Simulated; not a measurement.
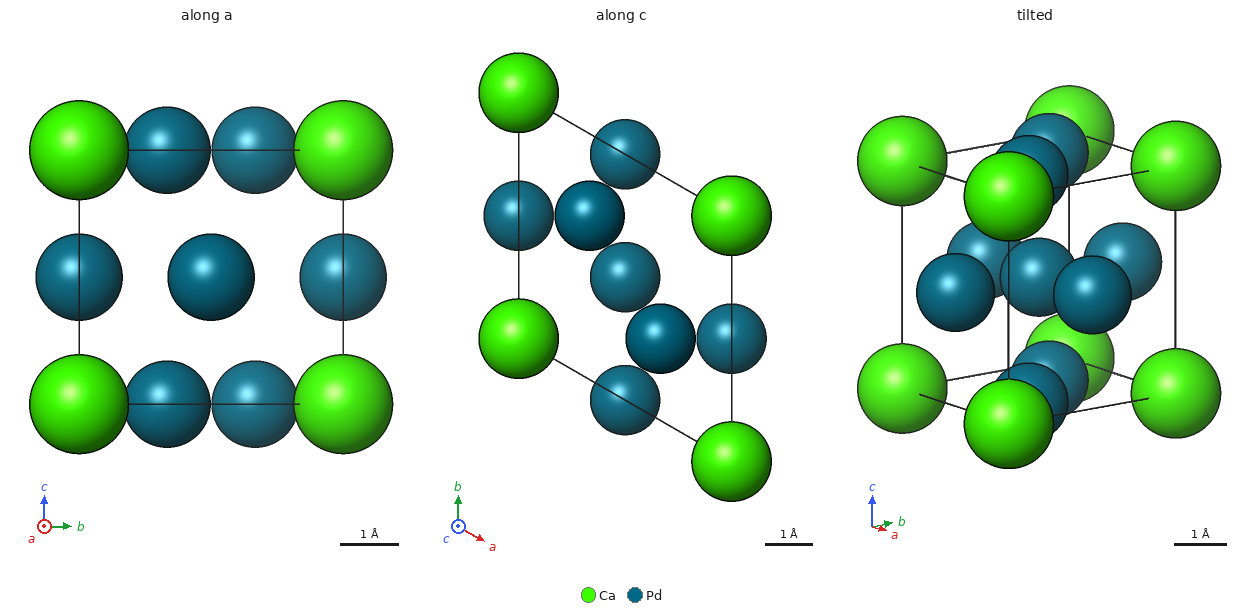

Spheres-only drawing of the structure, looking along the a axis, along the c axis and slightly off an axis. The lines enclose the conventional unit cell; boundary atoms appear with their images.

Lattice: a = 5.339 Å, b = 5.339 Å, c = 4.447 Å, α = 90.00°, β = 90.00°, γ = 120.00°.

> What is the formula unit?

CaPd$_{5}$. The cell holds 1 Ca, 5 Pd, counting shared atoms by their share.

> State the space group and its number.

P6/mmm (No. 191), with Ca on 1a, Pd on 3g and Pd on 2c.

> Which known structure type is this?

CaCu₅ type.

The structure was taken from a structure as deposited in the Crystallography Open Database. The cell was then strained or its atoms displaced on purpose. It went into a calculation with the program.

At this level of theory the run's own cell isn't at rest (stretched, at -5 GPa), so its distances can differ from those at equilibrium, the more so the softer the solid.

Cost: the PBEsol single point behind this (6 atoms in its input) needed 43 s of wall time on one thread of Arm Neoverse V1, with a peak memory of 0.62 GiB. The host was shared, so the time is rough. The program was a development build.
